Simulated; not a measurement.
System: rocksalt YbO, space group Fm-3m (No. 225), 2 atoms in the primitive cell; cubic a = 4.860 Å. A Hubbard U on Yb f is varied; the state is non-magnetic throughout. Level of theory: PBE, built-in PAW set, collinear spin, no spin-orbit coupling, 14×14×14 k mesh, 420 eV cutoff, Fermi-Dirac smearing of 0.1 eV.

How will the gap change from U = 0 to 8 eV?

Answer. At U = 0 eV there is no gap on the mesh; one opens between U = 3 and 6 eV and reaches 1.43 eV at U = 8 eV.

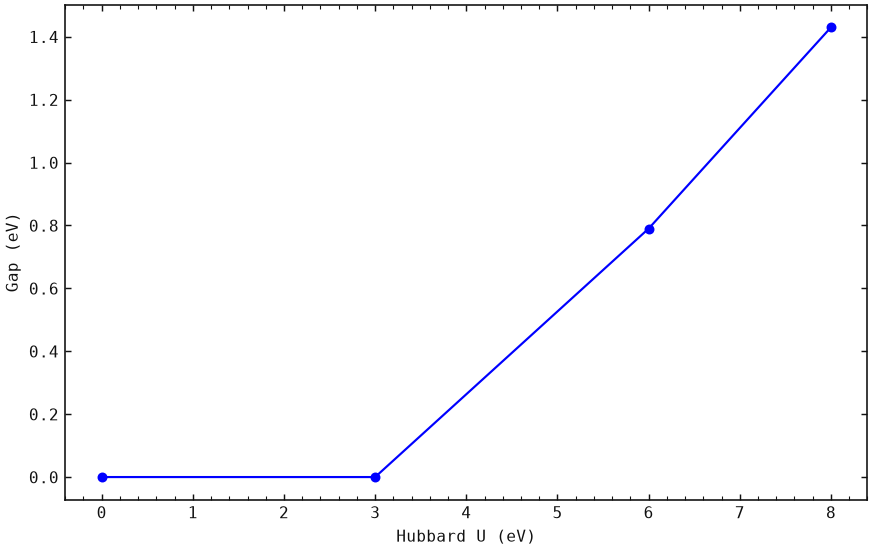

Band gap on the k mesh against U.

| U (eV) | gap (eV) |
| --- | --- |
| 0 | none |
| 3 | none |
| 6 | 0.79 |
| 8 | 1.43 |

Spin-orbit coupling is left out, which matters for Yb. Semilocal functionals put the filled 4f levels of Yb too high. The size of a U depends on the program's projectors, so values don't carry over to other programs.

Time and hardware: 4 timed runs behind this (inputs of 2 atoms) needed 13 s to 4.2 min of wall time each, on one thread of Arm Neoverse V1. The hosts were shared, so the times are rough. The program was a development build.
